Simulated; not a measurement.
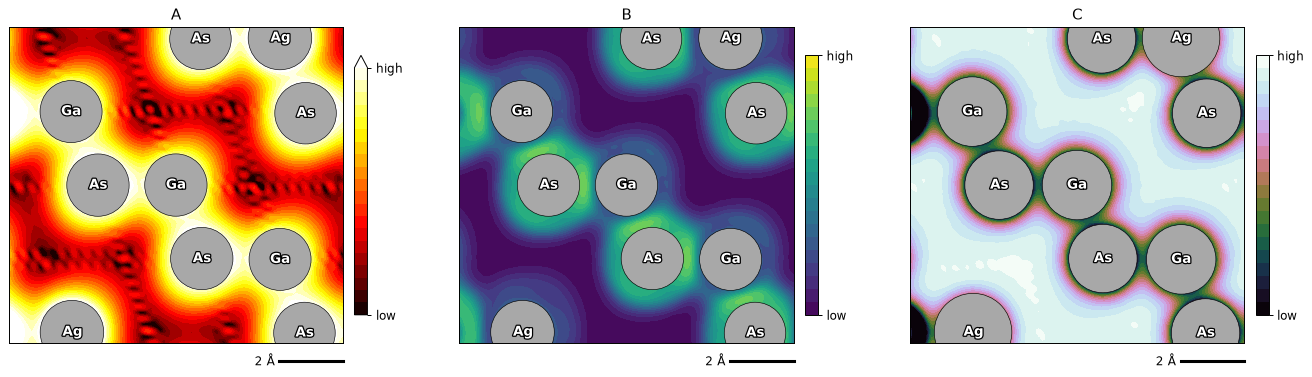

Ga$_{15}$AgAs$_{16}$ (cell with a defect): 3 fields on the (010) plane of the calculation cell, with unlabelled colour scales. Grey discs cover the atomic cores.

Theory: DFT PBEsol, scalar-relativistic, plane waves, PAW.

Question: Match the panels to the quantities (electron localisation function, electrostatic potential energy of an electron and valence pseudo-density).

Answer: Panel A: valence pseudo-density. Panel B: electron localisation function. Panel C: electrostatic potential energy of an electron (low next to the atoms, rising into the space between them). From the grid: Ga–As (2.44 Å): the density is about 0.48 e/Å³ at the midpoint; the ELF peaks at about 0.75 between the atoms. Ag–As (2.50 Å): ρ is about 0.48 e/Å³ halfway; the ELF is about 0.35 at the midpoint.

Run time: the PBEsol relaxation behind this (32 atoms in its input) took 11 min on 4 threads of Intel Xeon at 2.7 GHz, with a peak memory of 4.9 GiB. The host was shared, and the program was a development build.
